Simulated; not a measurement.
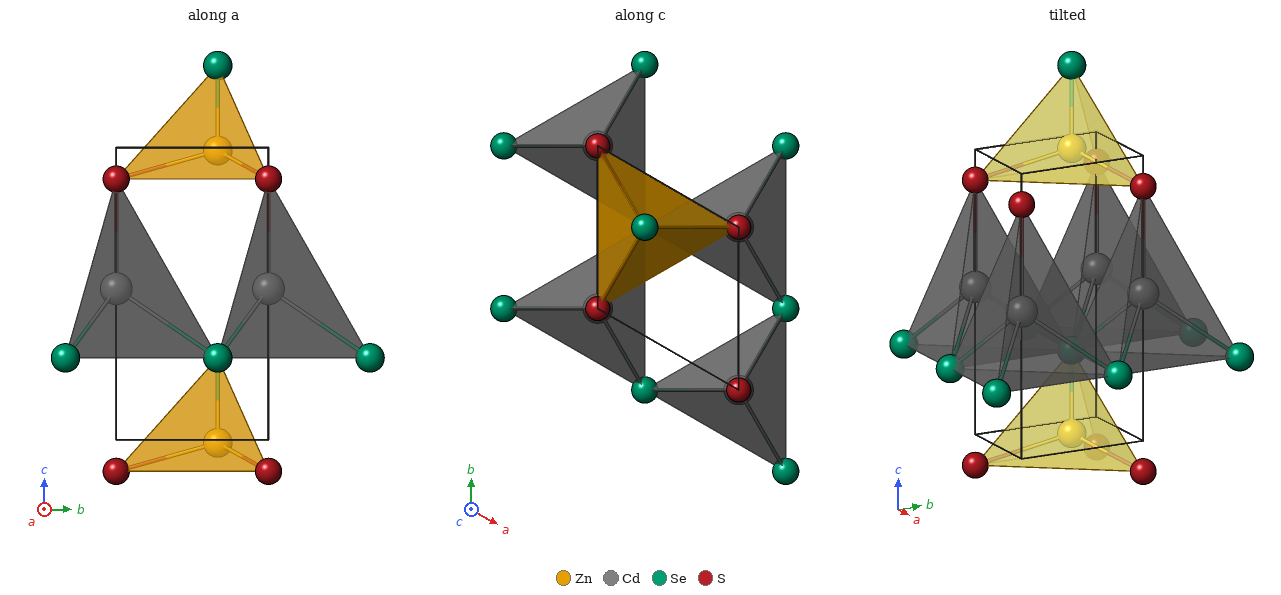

Polyhedral model, viewed along the a axis, along the c axis and slightly off an axis. The lines enclose the conventional unit cell; boundary atoms appear with their images. Some atoms of the next cells are drawn as well. Cell: a = 4.108 Å, b = 4.108 Å, c = 6.828 Å, α = 90.00°, β = 90.00°, γ = 120.00°.

Summary of the structure:

Its composition is ZnCdSeS. It is primitive hexagonal, space group P3m1 (No. 156). The cell comprises 1 formula unit: 1 Zn, 1 Cd, 1 Se, 1 S. The neighbours of Zn are three S and one Se in a distorted tetrahedral arrangement (about 2.5 Å to S, 2.0 Å to Se). Cd is coordinated by three Se and one S (about 2.9 Å to Se, 2.6 Å to S). Se bonds to three Cd and one Zn (about 2.9 Å to Cd, 2.0 Å to Zn). Around each S lie three Zn and one Cd in a tetrahedral arrangement (about 2.5 Å to Zn, 2.6 Å to Cd). The bonds build a three-dimensional framework.

It goes back to a structure listed in the Materials Project. The cell was then strained or its atoms displaced on purpose. It went into a calculation with the program.

At this level of theory the cell isn't at rest (force components up to 8.5 eV/Å), so its distances can differ from those at equilibrium, the more so the softer the solid.

Run time: the PBEsol single point behind this (4 atoms in its input) took 17 s on one thread (processor not recorded). The program was a development build.
